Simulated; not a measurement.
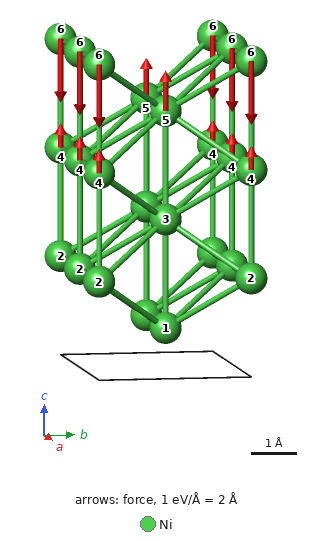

Starting geometry of a slab of composition Ni (cut from the Fm-3m phase) with the computed forces as red arrows. A ball-and-stick model of the 2 × 1 repeat of the cell, outlined in the plane, without the vacuum, seen slightly off an axis.

Case: clean slab, lower half held. The slab is the (1 1 0) face of Ni. 3 atoms are held fixed.

These are results of an electronic-structure code, DFT PBEsol, scalar-relativistic, plane waves, PAW, not measurements.

Input file:
```yaml
crystal:
  lattice:
    - [2.4488173384, 0.0, 0.0]
    - [0.0, 3.4631506917, 0.0]
    - [0.0, 0.0, 23.1220433459]
  atoms:
    - { symbol: Ni, position: [0.5, 0.5, 0.367614569], spin: 0.73 }
    - { symbol: Ni, position: [0.0, 0.0, 0.4205687414], spin: 0.73 }
    - { symbol: Ni, position: [0.5, 0.5, 0.4735229138], spin: 0.73 }
    - { symbol: Ni, position: [0.0, 0.0, 0.5264770862], spin: 0.73 }
    - { symbol: Ni, position: [0.5, 0.5, 0.5794312586], spin: 0.73 }
    - { symbol: Ni, position: [0.0, 0.0, 0.632385431], spin: 0.73 }
basis:
  ecutwfc: 420
kpoints:
  mp_grid: { grid: [12, 8, 1] }
hamiltonian:
  xc: pbesol
scf:
  occupations: { method: gaussian, width: 0.1 }
output:
  forces: true
  eigenvalues: true
  populations: true
  write_density: true
  write_potential: true
  elf: true
  volumetric_format: npy
magnetization:
  spin_polarized: true
relax:
  adjacent_minimum: "off"
  f_tol: 0.03
  max_steps: 70
  constraints: [{ sites: [0, 1, 2] }]
efield:
  axis: 3
  dipole_correction: true
  ramp_width: 0.04
```

Run as
```bash
dft run input.yaml --threads 2 --pin off --max-ram 5120MiB --backend cpu --events-out ev --progress --plain --runs-dir out
```

### What follows when this structure is relaxed?

It isn't relaxed: the largest force vector, on Ni6, is 0.72 eV/Å. The atoms end up moving mostly along the starting forces (cosine between the two patterns 0.89). Ni6 moves most: 0.10 Å along the normal (−c). The cell doesn't change. Near-neighbour distances that change, for instance: Ni4–Ni6 2.449 → 2.349 Å, Ni5–Ni6 2.449 → 2.390 Å, Ni3–Ni5 2.449 → 2.470 Å, Ni4–Ni5 2.449 → 2.460 Å. The energy falls by 42.9 meV per cell of the calculation in 3 accepted moves (4 points after the start). The largest force component left free by the constraints goes from 0.72 to 0.0043 eV/Å. The line search rejected the trial step at point 3 of the run, counted from 0.

Cost: a run of the PBEsol relaxation behind this (6 atoms in its input) took 4.9 min of wall time on 2 threads of Arm Neoverse V2, with a peak memory of 0.91 GiB. The host was shared, and the program was a development build.
